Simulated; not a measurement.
Structure data:

```yaml
crystal:
  lattice:
    - [2.50192, 0.00000, 0.00000]
    - [0.00000, 6.45137, 0.00000]
    - [0.00000, 0.00000, 4.32655]
  atoms:
    - { symbol: B, position: [0.50000, 0.00000, 0.50011] }
    - { symbol: N, position: [0.50000, 0.00000, 0.16659] }
    - { symbol: B, position: [0.50000, 0.50000, 0.00011] }
    - { symbol: N, position: [0.50000, 0.50000, 0.66659] }
    - { symbol: B, position: [0.00000, 0.00000, 0.00011] }
    - { symbol: N, position: [0.00000, 0.00000, 0.66659] }
    - { symbol: B, position: [0.00000, 0.50000, 0.50011] }
    - { symbol: N, position: [0.00000, 0.50000, 0.16659] }
```

Say what kind of structure these coordinates give.

Answer. Formula: BN. It belongs to space group Fmm2 (No. 42) and has a face-centred orthorhombic lattice. One cell contains 4 B, 4 N, 8 atoms in all. B bonds to three N in a trigonal planar arrangement at 1.44 Å. The neighbours of N are three B in a trigonal planar arrangement at 1.44 Å. The contacts within bonding distance build BN layers parallel to (010).

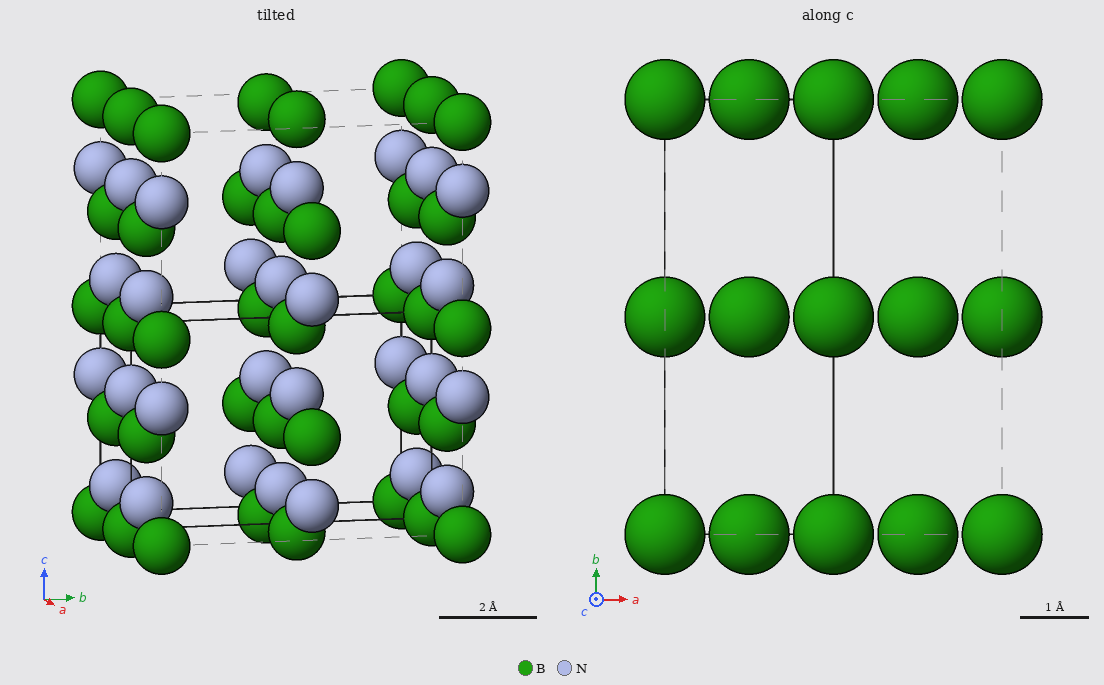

Drawn in the spheres-only manner and seen slightly off an axis and along the c axis. Shown are 2×1×2 repeats of the conventional unit cell, one of them outlined in solid lines.

Its origin is a structure listed in the Materials Project. The cell was then strained or its atoms displaced on purpose. It was run through an electronic-structure code as a DFT input.

The r2SCAN single point behind this (2 atoms in its input) took 4.1 s (wall time) on 4 threads of Arm Neoverse V1, with a peak memory of 0.43 GiB. Command: `dft run input.yaml --threads 4 --pin off --max-ram 4608MiB --backend cpu --events-out ev --progress --plain --runs-dir out`. The host was shared, so the time is rough. The program was a development build.
